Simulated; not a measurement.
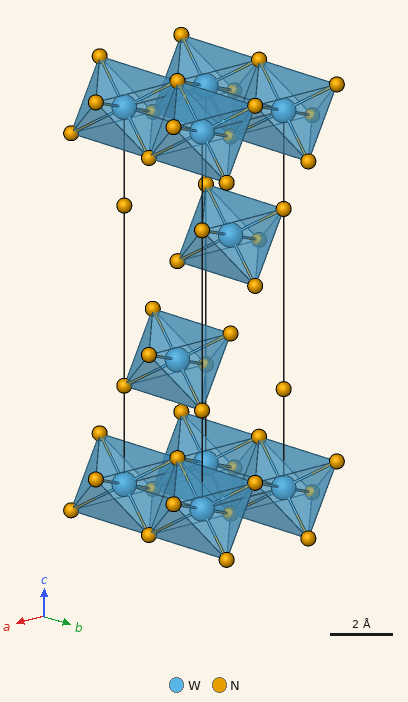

**Figure 1.** The starting structure (polyhedral view of the cell 3 times as large as that of the calculation, set on its symmetry axes, seen at an oblique angle; polyhedra are completed across the faces of the cell). An atom can appear more than once, as a periodic image.

Molecular dynamics, with input and output: WN$_{2}$ (part 1 of 2)

The run: molecular dynamics of WN$_{2}$ (R-3m, 3 atoms in the cell). Method and program: DFT, PBEsol, plane waves, PAW, no spin polarisation.

The structure derives from an entry of the Crystallography Open Database. The geometry comes from this level: r2scan-rvv10. It belongs to a series of runs on one base structure; here: NVT, Langevin thermostat at 2200 K.

### Output
```
Warning: md: disabling space-group detection — thermal motion breaks the input geometry's symmetry, so no spatial operation reduces the k-mesh or symmetrises the density; time reversal is kept, so that k and −k are solved as one point where they differ and the mesh holds both, and exact exchange and, on two spinor components, a DFT+U term hold to it where the run has them: on two components no moment then forms, and a state that bears one, which a typed moment (crystal.atoms[].spin; refused beside efield: under a hybrid functional) reaches, can lie lower, under hf by electronvolts; crystal.symmetry.detect: false (a key that needs symmetry detection or time reversal refuses this as the deck is read) with time_reversal: false beside it drops time reversal too
basis.fft_grid_basis auto: the FFT boxes are laid along the combinations [[1, 0, -1], [0, 1, -1], [0, 0, 1]] of the cell's own vectors, 3.004, 3.004 and 5.046 Å long. The dense box has 24×24×36 points. Along the cell's own vectors, as sized, it would have 36×36×36, 2.25 times as many. Of the 12 symmetry operations that the crystal satisfies within crystal.symmetry.tolerance (time reversal apart; of a slab, those that keep its plane) the dense box along the cell's own vectors carries 12, and the one as laid loses 8 of those. basis.fft_grid_basis: typed keeps the cell's own vectors: state it where this run's energies or levels are differenced outside the engine with another run's, or held beside a run that keeps those vectors.
Engine: dft, aarch64-unknown-linux-gnu
Pseudopotentials: kind: paw
Pseudopotential: W, paw, valence charge 14, recommended cutoff 420 eV (normal), W.paw
Pseudopotential: N, paw, valence charge 5, recommended cutoff 420 eV (normal), N.paw
Functional definition: PBEsol
  exchange = pbesol_x
  correlation = pbesol_c
Crystal: 3 atoms, lattice volume = 37.040 Å³
Basis set: ecut = 420 eV, 693 PW (Γ), FFT grids on a1−a3, a2−a3, a3, exchange–correlation on 48×48×72 points (8 copies of the dense FFT grid, shifted against one another)
Bands: 16, of which v1, the nominal top of the filled ones, is band 12 counted from 1 (11 counted from 0)
Symmetry: 1 space group operations
k-points: 112 of 216 (time reversal used)
Non-local potential: W, projectors of the file, l = 0: 3, l = 1: 2, l = 2: 2, l = 3: 1
Non-local potential: N, projectors of the file, l = 0: 2, l = 1: 2, l = 2: 1
PAW form: soft (Blöchl's): semilocal exchange-correlation on the pseudo side does not see the compensation charge
PAW frozen core: W, regenerated for the run's functional, and the local potential with it (the file was generated under x = pbe(κ = 0.804, μ = 0.2195149727645171), c = pbe(β = 0.06672455060314922))
PAW frozen core: N, regenerated for the run's functional, and the local potential with it (the file was generated under x = pbe(κ = 0.804, μ = 0.2195149727645171), c = pbe(β = 0.06672455060314922))
PAW one-centre angular grid: W, 590 points (default); XC on 64 Gauss nodes
PAW one-centre angular grid: N, 110 points (default); XC on 64 Gauss nodes
Initial density: superposition of atomic densities (neutral atoms: chi_scale 0, normalization atom), corrected by the library's trained network
Initial wavefunctions: pseudopotential atomic-orbital guess
Functional: x = pbesol(κ = 0.804, μ = 0.12345679012345678), c = pbesol(β = 0.046)
SCF iter   1: F=—  HF=-11013.409890 eV  |F-HF|=—  |Δ(HF+E_count)|=         —  Δρ=1.90e-2  dr2=1.18e-1  ethr=1.77e-3  ⟨swp⟩=5.5  Hψ=9805  notcnv=0
preconditioner: auto → LDOS  [metal: Δε(μ)=0.501 eV  Ē_g=9.784 eV  σ=0.190 eV  W_gap=0.50  n_scr=8 (ndim 8)  ℏωp=24.4 eV  f_vac=0.065  D(μ)=0.64/eV (n_scr^D=2)  β→1.0]
SCF iter   2: F=—  HF=-11013.406192 eV  |F-HF|=—  |Δ(HF+E_count)|=   3.70e-3  Δρ=1.75e-2  dr2=1.19e-1  ethr=4.91e-4  ⟨swp⟩=2.0  Hψ=3938  notcnv=0
SCF iter   3: F=—  HF=-11013.384653 eV  |F-HF|=—  |Δ(HF+E_count)|=   2.15e-2  Δρ=2.83e-3  dr2=4.75e-3  ethr=4.91e-4  ⟨swp⟩=2.1  Hψ=2808  notcnv=0
SCF iter   4: F=—  HF=-11013.383974 eV  |F-HF|=—  |Δ(HF+E_count)|=   6.79e-4  Δρ=3.64e-4  dr2=3.37e-5  ethr=1.98e-5  ⟨swp⟩=2.4  Hψ=2441  notcnv=0
SCF iter   5: F=—  HF=-11013.383985 eV  |F-HF|=—  |Δ(HF+E_count)|=   1.05e-5  Δρ=8.55e-5  dr2=1.05e-6  ethr=1.40e-7  ⟨swp⟩=2.6  Hψ=3512  notcnv=0
SCF iter   6: F=—  HF=-11013.383985 eV  |F-HF|=—  |Δ(HF+E_count)|=   5.55e-9  Δρ=1.60e-5  dr2=4.65e-8  ethr=4.36e-9  ⟨swp⟩=2.1  Hψ=2653  notcnv=0
SCF iter   7: F=-11013.383985 eV  HF=-11013.383985 eV  |F-HF|=5.97e-10  |Δ(HF+E_count)|=   5.77e-8  Δρ=1.48e-6  dr2=5.35e-10  ethr=1.25e-11  ⟨swp⟩=6.0  Hψ=7882  notcnv=0
SCF 1 converged in 7 iterations: F = -11013.383985 eV  dr2 = 5.35e-10
  greatest PAW one-centre occupation: 1.000 electrons in one spin orbital (limit 2), on the W atom at site 0 (counted from 0), in its partial waves of l = 0
md step     0: t =     0.00 fs  T =  1466.7 K  F+E_penalty+E_count = -11013.38398458 eV  E_kin = 0.568744 eV  (7 SCF iters)
Initial density: handed on by an earlier stage of this run
Initial wavefunctions: those handed on with the density
iter 1 solved again at ethr=3.51e-5 eV; its pass at ethr=3.10e-3 eV (dr2=8.43e-3 eV) is discarded
SCF iter   1: F=—  HF=-11013.375448 eV  |F-HF|=—  |Δ(HF+E_count)|=         —  Δρ=5.42e-3  dr2=8.93e-3  ethr=3.51e-5  ⟨swp⟩=1.7  Hψ=13643  notcnv=0
preconditioner: auto → LDOS  [metal: Δε(μ)=0.131 eV  Ē_g=9.878 eV  σ=0.190 eV  W_gap=0.17  n_scr=8 (ndim 8)  ℏωp=24.4 eV  f_vac=0.060  D(μ)=0.52/eV (n_scr^D=2)  β→1.0]
SCF iter   2: F=—  HF=-11013.373360 eV  |F-HF|=—  |Δ(HF+E_count)|=   2.09e-3  Δρ=3.10e-3  dr2=3.37e-3  ethr=3.51e-5  ⟨swp⟩=2.9  Hψ=3934  notcnv=0
SCF iter   3: F=—  HF=-11013.371979 eV  |F-HF|=—  |Δ(HF+E_count)|=   1.38e-3  Δρ=4.73e-4  dr2=9.06e-5  ethr=1.40e-5  ⟨swp⟩=2.0  Hψ=2688  notcnv=0
SCF iter   4: F=—  HF=-11013.371970 eV  |F-HF|=—  |Δ(HF+E_count)|=   8.88e-6  Δρ=2.11e-4  dr2=2.25e-5  ethr=3.78e-7  ⟨swp⟩=2.1  Hψ=2733  notcnv=0
SCF iter   5: F=—  HF=-11013.371967 eV  |F-HF|=—  |Δ(HF+E_count)|=   2.53e-6  Δρ=4.81e-5  dr2=8.98e-7  ethr=9.39e-8  ⟨swp⟩=2.0  Hψ=2074  notcnv=0
SCF iter   6: F=—  HF=-11013.371967 eV  |F-HF|=—  |Δ(HF+E_count)|=   1.56e-7  Δρ=8.34e-6  dr2=2.02e-8  ethr=3.74e-9  ⟨swp⟩=2.3  Hψ=2585  notcnv=0
SCF iter   7: F=-11013.371967 eV  HF=-11013.371967 eV  |F-HF|=1.80e-10  |Δ(HF+E_count)|=   1.45e-9  Δρ=1.69e-6  dr2=5.54e-10  ethr=1.25e-11  ⟨swp⟩=6.0  Hψ=7719  notcnv=0
SCF 2 converged in 7 iterations: F = -11013.371967 eV  dr2 = 5.54e-10
md step     1: t =     1.50 fs  T =  1318.9 K  F+E_penalty+E_count = -11013.37196728 eV  E_kin = 0.511462 eV  (7 SCF iters)
[... from here on the SCF iterations and repeated set-up lines of each step are left out, up to the last step ...]
SCF 3 converged in 7 iterations: F = -11013.338141 eV  dr2 = 3.66e-10
md step     2: t =     3.00 fs  T =  1442.9 K  F+E_penalty+E_count = -11013.33814140 eV  E_kin = 0.559535 eV  (7 SCF iters)
SCF 4 converged in 7 iterations: F = -11013.280489 eV  dr2 = 3.84e-10
md step     3: t =     4.50 fs  T =  1242.8 K  F+E_penalty+E_count = -11013.28048920 eV  E_kin = 0.481927 eV  (7 SCF iters)
SCF 5 converged in 7 iterations: F = -11013.198062 eV  dr2 = 5.33e-10
md step     4: t =     6.00 fs  T =  1370.3 K  F+E_penalty+E_count = -11013.19806214 eV  E_kin = 0.531360 eV  (7 SCF iters)
SCF 6 converged in 5 iterations: F = -11013.104400 eV  dr2 = 8.89e-10
md step     5: t =     7.50 fs  T =   984.2 K  F+E_penalty+E_count = -11013.10440009 eV  E_kin = 0.381644 eV  (5 SCF iters)
SCF 7 converged in 5 iterations: F = -11013.019885 eV  dr2 = 1.87e-9
md step     6: t =     9.00 fs  T =   987.7 K  F+E_penalty+E_count = -11013.01988511 eV  E_kin = 0.383005 eV  (5 SCF iters)
SCF 8 converged in 5 iterations: F = -11012.966600 eV  dr2 = 1.16e-9
md step     7: t =    10.50 fs  T =   784.5 K  F+E_penalty+E_count = -11012.96660003 eV  E_kin = 0.304212 eV  (5 SCF iters)
SCF 9 converged in 5 iterations: F = -11012.962600 eV  dr2 = 2.55e-9
md step     8: t =    12.00 fs  T =   936.5 K  F+E_penalty+E_count = -11012.96259964 eV  E_kin = 0.363153 eV  (5 SCF iters)
SCF 10 converged in 7 iterations: F = -11013.017718 eV  dr2 = 6.67e-10
md step     9: t =    13.50 fs  T =   907.5 K  F+E_penalty+E_count = -11013.01771789 eV  E_kin = 0.351903 eV  (7 SCF iters)
SCF 11 converged in 9 iterations: F = -11013.113811 eV  dr2 = 1.23e-10
md step    10: t =    15.00 fs  T =  1233.7 K  F+E_penalty+E_count = -11013.11381113 eV  E_kin = 0.478414 eV  (9 SCF iters)
SCF 12 converged in 5 iterations: F = -11013.221642 eV  dr2 = 1.11e-10
md step    11: t =    16.50 fs  T =  1517.8 K  F+E_penalty+E_count = -11013.22164193 eV  E_kin = 0.588558 eV  (5 SCF iters)
SCF 13 converged in 5 iterations: F = -11013.323623 eV  dr2 = 5.25e-10
md step    12: t =    18.00 fs  T =  2231.6 K  F+E_penalty+E_count = -11013.32362344 eV  E_kin = 0.865371 eV  (5 SCF iters)
SCF 14 converged in 5 iterations: F = -11013.398252 eV  dr2 = 1.28e-9
md step    13: t =    19.50 fs  T =  3185.4 K  F+E_penalty+E_count = -11013.39825188 eV  E_kin = 1.235217 eV  (5 SCF iters)
SCF 15 converged in 7 iterations: F = -11013.422619 eV  dr2 = 6.99e-10
md step    14: t =    21.00 fs  T =  2747.4 K  F+E_penalty+E_count = -11013.42261862 eV  E_kin = 1.065389 eV  (7 SCF iters)
SCF 16 converged in 6 iterations: F = -11013.397655 eV  dr2 = 8.65e-10
md step    15: t =    22.50 fs  T =  2887.4 K  F+E_penalty+E_count = -11013.39765545 eV  E_kin = 1.119682 eV  (6 SCF iters)
SCF 17 converged in 6 iterations: F = -11013.337380 eV  dr2 = 4.08e-11
md step    16: t =    24.00 fs  T =  2343.5 K  F+E_penalty+E_count = -11013.33738005 eV  E_kin = 0.908772 eV  (6 SCF iters)
SCF 18 converged in 5 iterations: F = -11013.265339 eV  dr2 = 9.36e-10
md step    17: t =    25.50 fs  T =  1775.7 K  F+E_penalty+E_count = -11013.26533934 eV  E_kin = 0.688573 eV  (5 SCF iters)
SCF 19 converged in 5 iterations: F = -11013.196243 eV  dr2 = 1.05e-9
md step    18: t =    27.00 fs  T =  1695.8 K  F+E_penalty+E_count = -11013.19624276 eV  E_kin = 0.657613 eV  (5 SCF iters)
SCF 20 converged in 6 iterations: F = -11013.131162 eV  dr2 = 8.63e-10
md step    19: t =    28.50 fs  T =  1672.2 K  F+E_penalty+E_count = -11013.13116216 eV  E_kin = 0.648441 eV  (6 SCF iters)
iter 1 solved again at ethr=1.73e-5 eV; its pass at ethr=3.10e-3 eV (dr2=4.14e-3 eV) is discarded
SCF iter   1: F=—  HF=-11013.078629 eV  |F-HF|=—  |Δ(HF+E_count)|=         —  Δρ=3.84e-3  dr2=3.11e-3  ethr=1.73e-5  ⟨swp⟩=2.0  Hψ=13124  notcnv=0
preconditioner: auto → none  [insulator: Δε(μ)=0.859 eV  Ē_g=9.741 eV  σ=0.190 eV  W_gap=0.81  n_scr=8 (ndim 8)  ℏωp=24.4 eV  f_vac=0.034  D(μ)=0.17/eV (n_scr^D=0)  ε∞_Penn≈7.3]
SCF iter   2: F=—  HF=-11013.077582 eV  |F-HF|=—  |Δ(HF+E_count)|=   1.05e-3  Δρ=1.53e-3  dr2=3.98e-4  ethr=1.30e-5  ⟨swp⟩=2.2  Hψ=2467  notcnv=0
SCF iter   3: F=—  HF=-11013.077703 eV  |F-HF|=—  |Δ(HF+E_count)|=   1.21e-4  Δρ=1.42e-3  dr2=1.13e-3  ethr=1.66e-6  ⟨swp⟩=2.0  Hψ=2688  notcnv=0  recentre
SCF iter   4: F=—  HF=-11013.077519 eV  |F-HF|=—  |Δ(HF+E_count)|=   1.84e-4  Δρ=4.19e-4  dr2=2.68e-5  ethr=1.66e-6  ⟨swp⟩=2.0  Hψ=2646  notcnv=0
SCF iter   5: F=—  HF=-11013.077516 eV  |F-HF|=—  |Δ(HF+E_count)|=   3.06e-6  Δρ=1.51e-4  dr2=1.14e-5  ethr=1.12e-7  ⟨swp⟩=2.4  Hψ=2432  notcnv=0
SCF iter   6: F=—  HF=-11013.077515 eV  |F-HF|=—  |Δ(HF+E_count)|=   1.19e-6  Δρ=5.36e-5  dr2=5.90e-7  ethr=4.77e-8  ⟨swp⟩=2.1  Hψ=2359  notcnv=0
SCF iter   7: F=—  HF=-11013.077514 eV  |F-HF|=—  |Δ(HF+E_count)|=   1.19e-6  Δρ=1.46e-5  dr2=2.37e-8  ethr=2.46e-9  ⟨swp⟩=2.3  Hψ=2568  notcnv=0
SCF iter   8: F=-11013.077514 eV  HF=-11013.077514 eV  |F-HF|=6.18e-11  |Δ(HF+E_count)|=   2.11e-9  Δρ=3.09e-6  dr2=9.63e-10  ethr=1.25e-11  ⟨swp⟩=4.0  Hψ=8131  notcnv=0
SCF 21 converged in 8 iterations: F = -11013.077514 eV  dr2 = 9.63e-10
md step    20: t =    30.00 fs  T =  1677.6 K  F+E_penalty+E_count = -11013.07751367 eV  E_kin = 0.650555 eV  (8 SCF iters)
```

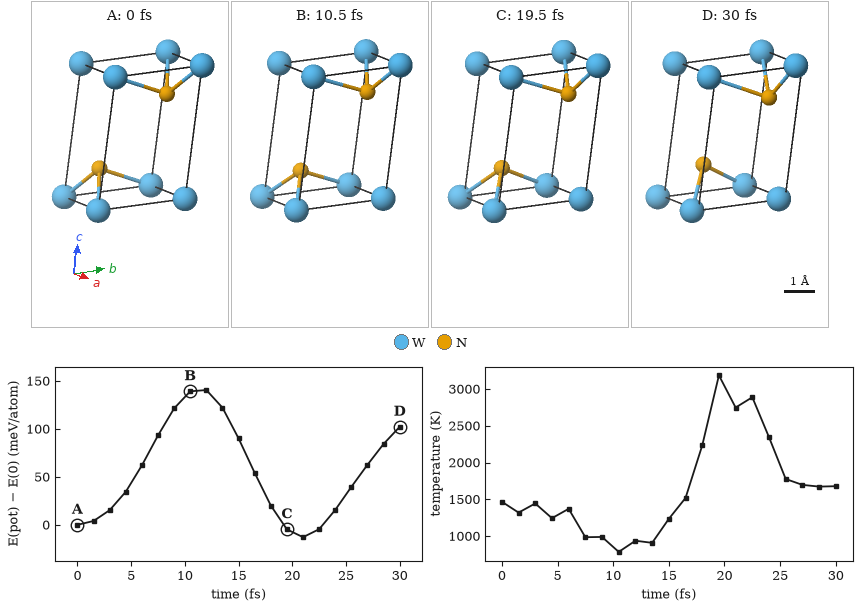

**Figure 2.** Frames of the molecular dynamics (ball-and-stick, reduced simulation cell, seen slightly off an axis) above the curves, on which the letters mark them. The trajectory kept here has 21 frames over 30 fs. The temperature starts at 1467 K, ranges from 784 to 3185 K and averages 2088 K over the second half. The potential energy ends 102.2 meV/atom above its first value. With the common drift removed, the root-mean-square displacement is 0.21 Å.

Cost: the PBEsol dynamics run behind this (3 atoms in its input) took 33 s of wall time on 4 threads of Arm Neoverse V1, with a peak memory of 0.43 GiB. Launch command: `dft run input.yaml --threads 4 --pin off --max-ram 3686MiB --backend cpu --events-out ev --progress --plain --runs-dir out`. The host was shared, and the program was a development build.
